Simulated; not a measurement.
Input file:

```
crystal:
  lattice:
    - [3.5181997508, 0.0, 0.0]
    - [-1.7590998754, 3.0468503597, 0.0]
    - [0.0, 0.0, 13.9736]
  atoms:
    - { symbol: Te, position: [0.3333333333, 0.6666666667, 0.621] }
    - { symbol: Te, position: [0.6666666667, 0.3333333333, 0.121] }
    - { symbol: Te, position: [0.3333333333, 0.6666666667, 0.879] }
    - { symbol: Te, position: [0.6666666667, 0.3333333333, 0.379] }
    - { symbol: Mo, position: [0.3333333333, 0.6666666667, 0.25] }
    - { symbol: Mo, position: [0.6666666667, 0.3333333333, 0.75] }
basis:
  ecutwfc: 420
kpoints:
  mp_grid: { grid: [9, 9, 2] }
hamiltonian:
  xc: pbesol
  pseudopotentials: { kind: paw, paw: { folder: soft_1 } }
  dispersion: d3bj
scf:
  occupations: { method: gaussian, width: 0.02 }
output:
  forces: true
  stress: true
  eigenvalues: true
  write_density: true
  write_potential: true
  elf: true
  volumetric_format: npy
relax:
  adjacent_minimum: "off"
  f_tol: 0.005
  max_steps: 80
  cell: { stress_tol: 0.05 }
```

Command:

```sh
dft run input.yaml --threads 4 --pin off --max-ram 8192MiB --backend cpu --events-out ev --progress --plain --runs-dir out
```

Below, planes, directions and counts refer to the conventional cell (a = 3.43 Å, b = 3.43 Å, c = 13.34 Å, α = 90.00°, β = 90.00°, γ = 120.00°).

The fields are those of the relaxed geometry.

Space group P6₃/mmc; computed without spin polarisation; PAW files of the earlier set (soft_1).

These are results of DFT PBEsol+D3(BJ), scalar-relativistic, plane waves, PAW, not measurements.

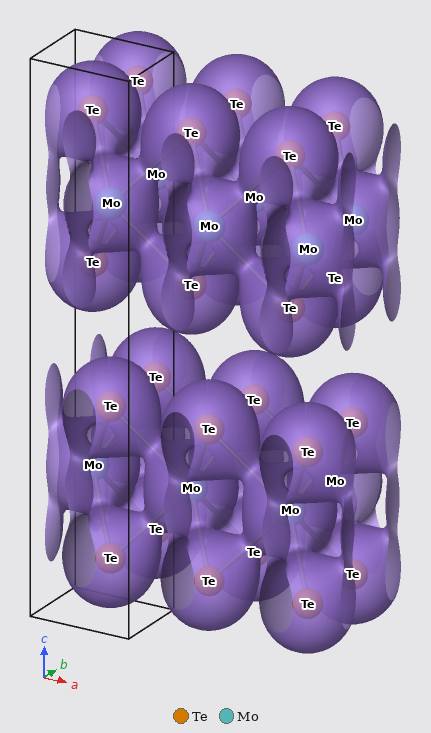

Te$_{2}$Mo. Isosurface of the valence electron density at 0.4 e/Å³ (purple), seen slightly off an axis. Sticks mark near contacts.

The density is the valence pseudo-density of a PAW calculation; it isn't the true density close to the nuclei.

**What does this surface tell about the bonding?**

At this value the density is joined into sheets; it holds about 80 % of the electrons treated as valence (semicore included). It bridges the shortest Te–Mo (2.69 Å) contacts, where the density stays above the isovalue. On the grid the lowest density along these lines, outside the cores, is 0.47 e/Å³ (Te–Mo, 2.69 Å).

**Does the calculation make it a metal, or give it a gap?**

It is gapped, with a Kohn–Sham gap of 0.44 eV on the k-point mesh (the band edges may lie off the mesh, which would make the gap smaller).

Run time: a run of the PBEsol+D3(BJ) cell relaxation behind this (6 atoms in its input) took 43 s of wall time on 4 threads of Arm Neoverse N1, with a peak memory of 0.6 GiB. The host was shared with other jobs. The program was a development build.
